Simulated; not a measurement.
System: WS2.

```cif
data_structure
_symmetry_space_group_name_H-M 'P 1'
_symmetry_Int_Tables_number 1
_cell_length_a 3.1432
_cell_length_b 3.1432
_cell_length_c 26.7384
_cell_angle_alpha 90.000
_cell_angle_beta 90.000
_cell_angle_gamma 120.000
_cell_volume 228.77
loop_
_atom_site_label
_atom_site_type_symbol
_atom_site_fract_x
_atom_site_fract_y
_atom_site_fract_z
_atom_site_occupancy
W1 W 0.66667 0.33333 0.27844 1
W2 W 0.66667 0.33333 0.72156 1
W3 W 0.00000 0.00000 0.50000 1
S1 S 0.66667 0.33333 0.44100 1
S2 S 0.00000 0.00000 0.21932 1
S3 S 0.00000 0.00000 0.66256 1
S4 S 0.66667 0.33333 0.55899 1
S5 S 0.00000 0.00000 0.33744 1
S6 S 0.00000 0.00000 0.78068 1
```

Space group P-6m2 (the run itself found P3m1); a cell that goes back to a database of computed crystals (as listed there, or changed since), not necessarily the ambient phase.

These are results of an electronic-structure code, Kohn-Sham DFT of a periodic cell, revPBE with D4, built-in PAW, not measurements.

What can the converged valence pseudo-density and electron localisation function tell about the bonding?

W–S (2.40 Å): ρ at the midpoint is about 0.63 e/Å³; the ELF peaks at about 0.85 in the valence shell of S, 0.8 Å from its nucleus, and is about 0.50 at the midpoint.

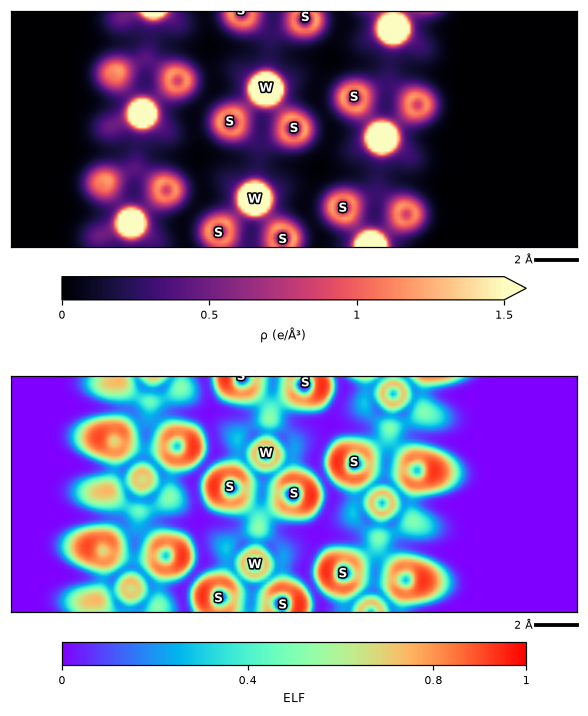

Computed valence pseudo-density and electron localisation function on the (111) plane of the conventional cell, in this order. Atoms just off the plane (W, 0.3 Å away and S, 0.3 Å away) can leave unmarked features too.

Time and hardware: the revPBE+D4 cell relaxation behind this (9 atoms in its input) needed 26 s of wall time on 4 threads of Arm Neoverse V2, with a peak memory of 0.66 GiB. Command: `dft run input.yaml --threads 4 --pin off --max-ram 11264MiB --backend cpu --events-out ev --progress --plain --runs-dir out`. The host was shared with other jobs. The program was a development build.
